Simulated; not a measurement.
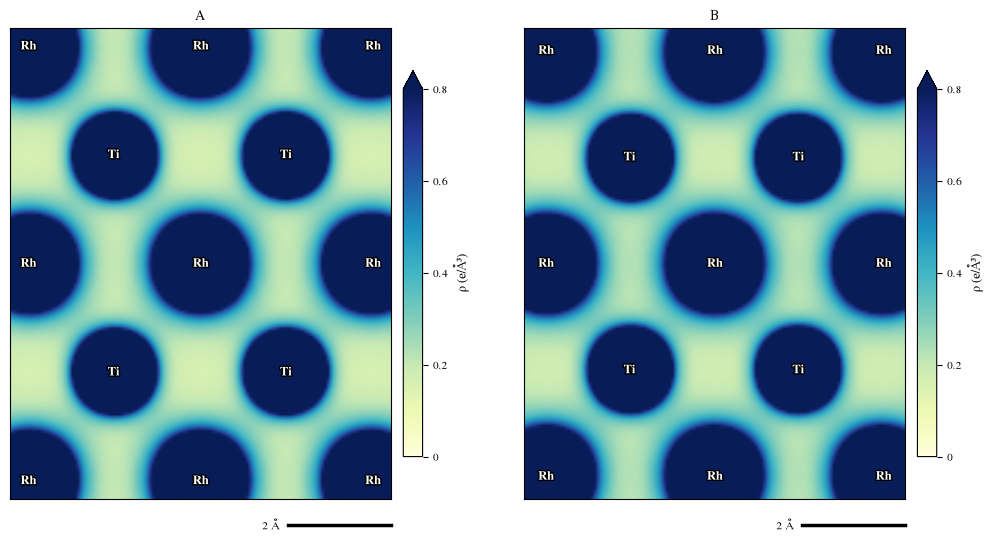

TiRh. The valence pseudo-density of two cells that differ in size, on the (110) plane of each (indices in the axes of the calculation cell), at one length scale and on one colour scale: A has 15.0 Å³ an atom and B 14.1.

The calculation used an electronic-structure code, Kohn-Sham DFT of a periodic cell, PBEsol, built-in PAW.

Core electrons are frozen (PAW), and the valence fields are smoothed inside the atomic spheres.

The larger cell:

```xyz
2
Lattice="2.9880 0.0000 0.0000 0.0000 2.9880 0.0000 0.0000 0.0000 3.3500" Properties=species:S:1:pos:R:3 pbc="T T T"
Rh    0.0000    0.0000    0.0000
Ti    1.4940    1.4940    1.6750
```

The smaller cell: a = 2.927 Å, b = 2.927 Å, c = 3.282 Å, α = 90.00°, β = 90.00°, γ = 90.00°.

What changes from the larger cell to the smaller?

Answer. From the larger cell to the smaller, Ti–Rh goes from 2.70 to 2.64 Å, and the density at its midpoint from 0.31 to 0.34 e/Å³; the pressure goes from −7 to 6 GPa.

Of two timed runs behind this (PBEsol single point; inputs of 2 atoms), the shorter needed 1.5 s of wall time and the longer 1.6 s, on 2 threads of AMD EPYC 7R13 (Zen 3). The hosts were shared with other jobs. The program was a development build.
